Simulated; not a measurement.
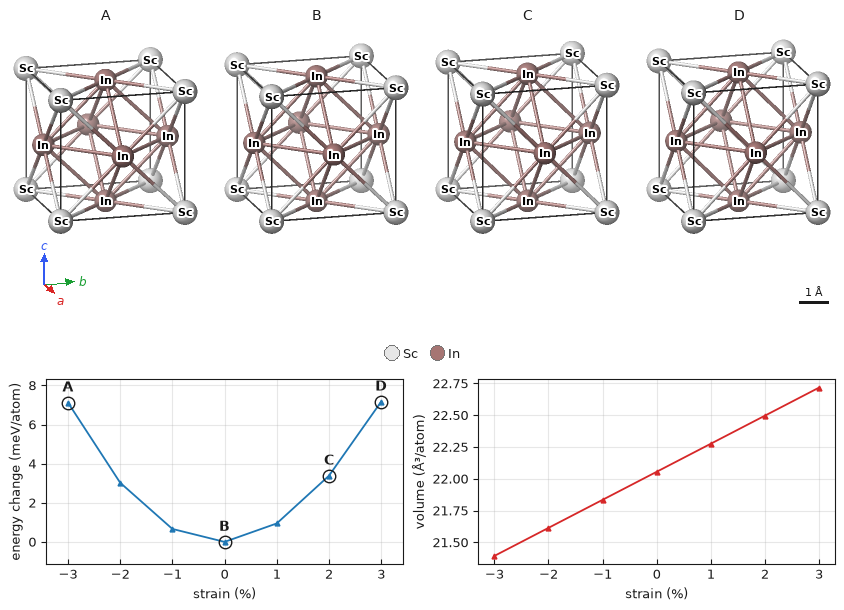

Members of a series of calculations on solid ScIn$_{3}$ (set up in Pm-3m), marked on the first curve. A ball-and-stick model of the cell of the calculation, seen slightly off an axis.

The calculation used an electronic-structure code, DFT PBEsol, scalar-relativistic, plane waves, PAW. (plane-wave cutoff 420 eV; k-point mesh 12 × 12 × 12; occupations gaussian; smearing width 0.1 eV; no spin polarisation)

**Describe the series.**

Strain along c alone, the other axes held, atoms relaxed. A (strain −3.0 %): energy change 7.1 meV/atom, volume 21.39 Å³ per atom. B (strain 0.0 %): energy change 0.0 meV/atom, volume 22.06 Å³ per atom. C (strain 2.0 %): energy change 3.4 meV/atom, volume 22.50 Å³ per atom. D (strain 3.0 %): energy change 7.2 meV/atom, volume 22.72 Å³ per atom. The rest compares A with D. The volume changes by +6.2 %, with a = b unchanged at 4.452 Å, c 4.318 → 4.585 Å (+6.2 %). Among the bonded contacts that change: In–In 3.101 → 3.195 Å, In–Sc 3.101 → 3.195 Å.

Cost: 7 of the runs behind this (PBEsol single point; inputs of 4 atoms) took 5.8 to 36 s of wall time each (median 28 s), on one thread of Arm Neoverse V1 or Intel Xeon 6975P-C (Granite Rapids). The hosts were shared, and the program was a development build.
